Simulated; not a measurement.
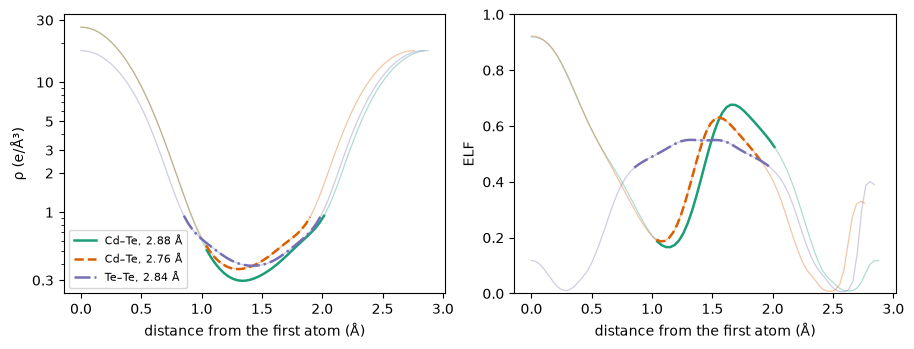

Figure. CdTe (interface cell). Valence pseudo-density and ELF along straight lines between neighbouring atoms. Thin, pale parts lie inside the atomic spheres.

Method: DFT PBEsol, scalar-relativistic, plane waves, PAW.

In a PAW calculation such maps are meaningful between the atoms, not at the nuclei.

Q: What can be read from the curves?

A: Cd–Te (2.88 Å): the density is about 0.31 e/Å³ at the midpoint; the ELF peaks at about 0.70 between the atoms.
Cd–Te (2.76 Å): the density is about 0.37 e/Å³ at the midpoint; the ELF is about 0.50 at the midpoint.
Te–Te (2.84 Å): ρ at the midpoint is about 0.39 e/Å³; the ELF reaches about 0.55 near the midpoint.

Cost: a run of the PBEsol cell relaxation behind this took 75 s of wall time on 2 threads of Intel Xeon 6975P-C (Granite Rapids). Shared host; development build.
